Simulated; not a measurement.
**Single-point calculation of TiAl**

System: TiAl (P4/mmm, 2 atoms in the cell).
Method: DFT PBEsol, scalar-relativistic, plane waves, PAW, no spin polarisation.

The structure derives from an entry of the Crystallography Open Database. It belongs to a series of runs on one base structure; here: ratio of the length along z to the lengths across it x 1.05, volume and fractional coordinates fixed. Figures and captions count atoms from 1; the log counts them from 0 in places.

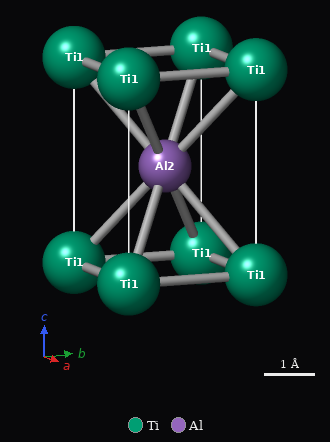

**Figure 1.** The structure (ball-and-stick view of the cell of the calculation, seen slightly off an axis; atoms are numbered from 1 in the order of the input). An atom can appear more than once, as a periodic image. Near neighbours in the periodic cell (some may lie outside the picture): Ti has 8 Al at 2.88 Å and 4 Ti at 2.79 Å; Al has 4 Al at 2.79 Å and 8 Ti at 2.88 Å.

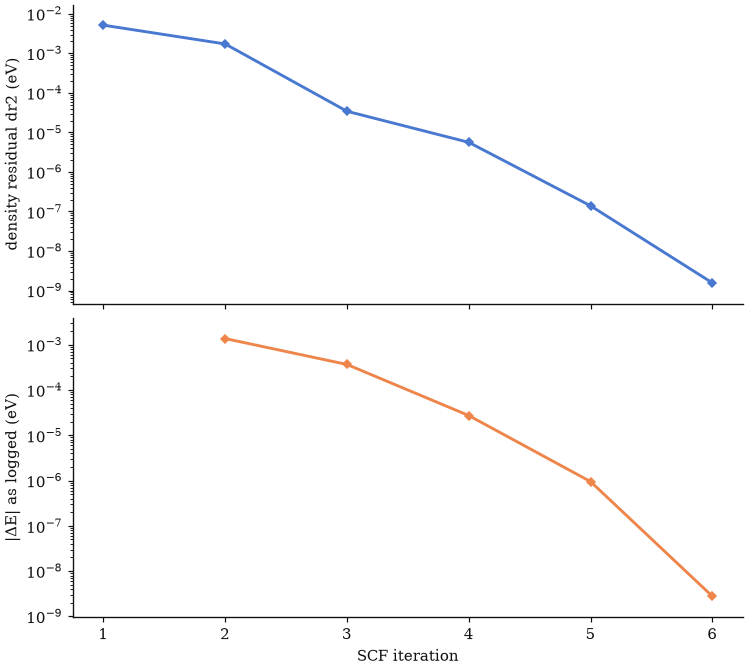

**Figure 2.** Convergence of the self-consistent field: density residual dr2 and size of the energy change against the SCF iteration. The residual falls at every step.

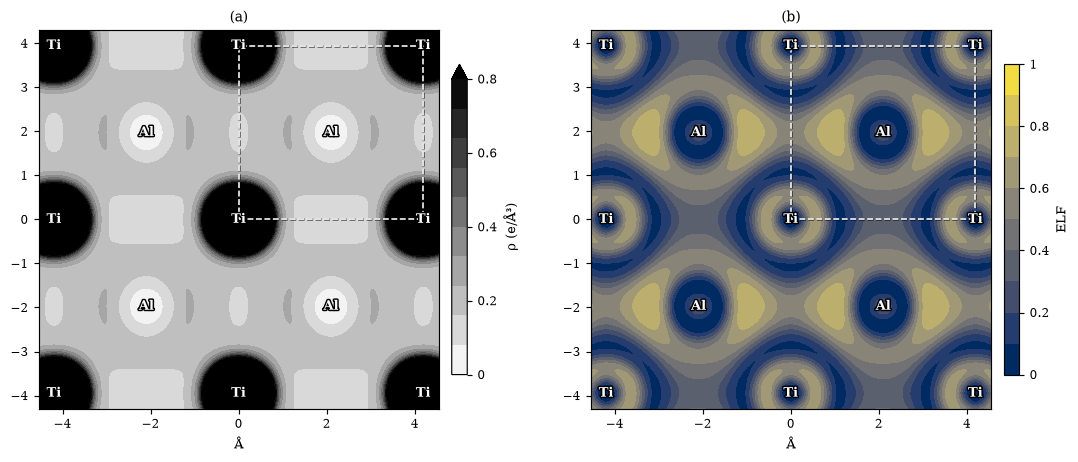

**Figure 3.** (a) valence pseudo-density; (b) electron localisation function on the (110) plane of the conventional cell. The section cuts through Ti and Al sites. Away from the nuclei the density in this plane falls to 0.13 e/Å³ at its lowest. The strong features right at Ti lie inside the PAW spheres (semicore, d or f shells) and say nothing about bonding. The plotted fields are those of the smooth pseudo-waves, so they aren't physical inside the PAW spheres.

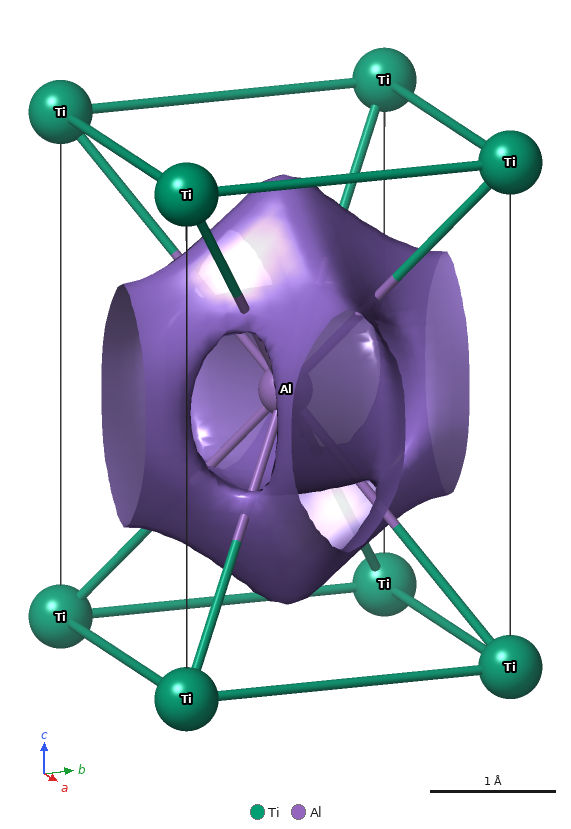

**Figure 4.** Isosurface of the ELF at 0.6 (purple), seen slightly off an axis. Core shells and regions of very low density are left out. Sticks mark near contacts. The outline is the cell set on symmetry axes. Profiles from the grid: Ti–Ti (2.79 Å): the ELF is about 0.30 at the midpoint; no localised pair between them. Al–Al (2.79 Å): the ELF peaks at about 0.70 between the atoms.

These pictures come from the run below.

## Input
```yaml
crystal:
  lattice:
    - [2.7915290929, 0.0, 0.0]
    - [0.0, 2.7915290929, 0.0]
    - [0.0, 0.0, 4.1933001544]
  atoms:
    - { symbol: Ti, position: [0.0, 0.0, 0.0] }
    - { symbol: Al, position: [0.5, 0.5, 0.5] }
basis:
  ecutwfc: 420
kpoints:
  mp_grid: { grid: [18, 18, 14] }
hamiltonian:
  xc: pbesol
scf:
  occupations: { method: gaussian, width: 0.15 }
output:
  forces: true
  stress: true
  eigenvalues: true
  write_density: true
  write_potential: true
  elf: true
  volumetric_format: npy
```

Launch command:
```bash
dft run input.yaml --threads 1 --pin off --max-ram 2560MiB --backend cpu --events-out ev --progress --plain --runs-dir out
```

## Log
```
Engine: dft, x86_64-unknown-linux-gnu
Pseudopotentials: kind: paw
Pseudopotential: Ti, paw, valence charge 12, recommended cutoff 420 eV (normal), Ti.paw
Pseudopotential: Al, paw, valence charge 3, recommended cutoff 420 eV (normal), Al.paw
Functional definition: PBEsol
  exchange = pbesol_x
  correlation = pbesol_c
Crystal: 2 atoms, lattice volume = 32.677 Å³
Basis set: ecut = 420 eV, 651 PW (Γ), exchange–correlation on 40×40×60 points (8 copies of the dense FFT grid, shifted against one another)
Bands: 12, of which v1, the nominal top of the filled ones, is band 8 counted from 1 (7 counted from 0)
Symmetry: 16 space group operations
Space group: P4/mmm (ITA 123), of the structure as read, at distance tolerance 3.2e-5 Å
k-points: 440 of 4536
Non-local potential: Ti, projectors of the file, l = 0: 3, l = 1: 2, l = 2: 3, l = 3: 1
Non-local potential: Al, projectors of the file, l = 0: 2, l = 1: 2, l = 2: 1
PAW form: soft (Blöchl's): semilocal exchange-correlation on the pseudo side does not see the compensation charge
PAW frozen core: Ti, regenerated for the run's functional, and the local potential with it (the file was generated under x = pbe(κ = 0.804, μ = 0.2195149727645171), c = pbe(β = 0.06672455060314922))
PAW frozen core: Al, regenerated for the run's functional, and the local potential with it (the file was generated under x = pbe(κ = 0.804, μ = 0.2195149727645171), c = pbe(β = 0.06672455060314922))
PAW one-centre angular grid: Ti, 590 points (default); XC on 64 Gauss nodes
PAW one-centre angular grid: Al, 110 points (default); XC on 64 Gauss nodes
Initial density: superposition of atomic densities (neutral atoms: chi_scale 0, normalization atom), corrected by the library's trained network
Initial wavefunctions: pseudopotential atomic-orbital guess
Functional: x = pbesol(κ = 0.804, μ = 0.12345679012345678), c = pbesol(β = 0.046)
SCF iter   1: F=—  HF=-2999.254851 eV  |F-HF|=—  |Δ(HF+E_count)|=         —  Δρ=5.08e-3  dr2=5.17e-3  ethr=1.77e-3  ⟨swp⟩=4.9  Hψ=26172  notcnv=0
preconditioner: auto → none  [metal: Δε(μ)=0.003 eV  Ē_g=5.279 eV  σ=0.150 eV  W_gap=0.01  n_scr=6 (ndim 8)  ℏωp=17.2 eV  f_vac=0.000  D(μ)=1.81/eV (n_scr^D=16)  sad-step TF]
SCF iter   2: F=—  HF=-2999.253479 eV  |F-HF|=—  |Δ(HF+E_count)|=   1.37e-3  Δρ=2.46e-3  dr2=1.73e-3  ethr=3.45e-5  ⟨swp⟩=1.5  Hψ=9653  notcnv=0
SCF iter   3: F=—  HF=-2999.253113 eV  |F-HF|=—  |Δ(HF+E_count)|=   3.67e-4  Δρ=3.39e-4  dr2=3.43e-5  ethr=1.15e-5  ⟨swp⟩=2.5  Hψ=7634  notcnv=0
SCF iter   4: F=—  HF=-2999.253085 eV  |F-HF|=—  |Δ(HF+E_count)|=   2.73e-5  Δρ=1.20e-4  dr2=5.61e-6  ethr=2.28e-7  ⟨swp⟩=2.1  Hψ=7168  notcnv=0
SCF iter   5: F=—  HF=-2999.253084 eV  |F-HF|=—  |Δ(HF+E_count)|=   9.49e-7  Δρ=2.15e-5  dr2=1.39e-7  ethr=3.74e-8  ⟨swp⟩=1.7  Hψ=6206  notcnv=0
SCF iter   6: F=-2999.253084 eV  HF=-2999.253084 eV  |F-HF|=7.53e-10  |Δ(HF+E_count)|=   2.78e-9  Δρ=2.48e-6  dr2=1.56e-9  ethr=6.67e-10  ⟨swp⟩=6.5  Hψ=22836  notcnv=0
SCF 1 converged in 6 iterations: F = -2999.253084 eV  dr2 = 1.56e-9
  greatest PAW one-centre occupation: 0.999 electrons in one spin orbital (limit 2), on the Ti atom at site 0 (counted from 0), in its partial waves of l = 0
SCF converged after 6 iterations
Free energy (F): -2999.253084 eV
Harris-Foulkes:  -2999.253084 eV  (|F-HF|=7.53e-10)
Internal energy: -2999.232283 eV  (E = F + TS)
E sigma→0 (E₀):  -2999.242684 eV
Entropy (-TS):   -0.020802 eV (-10.401 meV/atom)
Fermi energy:    10.804338 eV
--- Per-component energies (eV) ---
  E_band       = -166.083713
  E_kinetic    = 296.008480
  E_local      = -1094.505431  (includes V_loc(G=0)·N_el)
  E_nonlocal   = 20.419081
  E_hartree    = 468.920540
  E_xc         = -136.428597
  E_vxc        = -151.087500  (∫ρ·V_xc dr)
  E_paw        = -1477.749137  (= ΣΔE_a)
  E_vpaw       = -174.758289  (= ΣTr[D̂ρ^β])
  E_aug_tail   = 0.000116  (compensation charges beyond the density's cutoff)
  E_ewald      = -1076.055858
  E_core_change = 0.158523  (= ΣΔE_core)
  E_smearing   = -0.020802  (= −TS)
  E_closure    = 0.000000  (closes the sum)
  Σ components = -2999.253084   (vs F -2999.253084, Δ=0.00e0)
--- Forces (eV/Å), atoms counted from 1 ---
  atom   1  Ti    -0.00000000     0.00000000     0.00000000
  atom   2  Al    -0.00000000    -0.00000000     0.00000000
  max |Σ_I F_I| component: 2.47e-31 eV/Å
--- Stress (GPa, compression-positive) ---
       -2.781042       0.000000       0.000000
        0.000000      -2.781042       0.000000
        0.000000       0.000000      -6.138082
  P = ⅓ Tr σ = -3.9001 GPa (-39.001 kbar)
--- Band table (eV; the first three rows and the last of 440) ---
  k-point 0: bands = ["-45.5710", "-22.0730", "-21.6042", "-21.6042", "1.7588", "8.8145", "9.9601", "10.0194", "13.0385", "13.0385", "14.1975", "16.4485"]
  k-point 1: bands = ["-45.5710", "-22.0736", "-21.6042", "-21.6042", "1.8022", "8.5537", "9.9663", "10.1836", "13.0234", "13.0234", "14.1979", "16.5921"]
  k-point 2: bands = ["-45.5709", "-22.0754", "-21.6041", "-21.6041", "1.9305", "7.9987", "9.9837", "10.4687", "12.9819", "12.9819", "14.1992", "16.9967"]
  k-point 439: bands = ["-45.4386", "-22.0588", "-22.0588", "-21.9549", "8.3019", "8.6704", "8.6704", "12.7000", "12.8570", "13.4770", "15.0768", "15.0768"]
```

## Results in brief

| quantity | value |
| --- | --- |
| outcome | converged |
| space group (tolerance 0.01 Å) | P4/mmm (123) |
| electrons treated | 15 |
| free energy | −2999.2531 eV |
| Fermi energy | 10.804 eV |
| gap on the k-point mesh | none (metallic) |
| pressure | −3.90 GPa |
| largest force (length of the vector) | under 0.001 eV/Å |
| hardware | 1 thread of Intel Xeon @ 2.50GHz (Skylake/Cascade Lake), 192 GiB of memory available, shared host |
| wall time | 15 s |
| peak memory | 0.48 GiB |
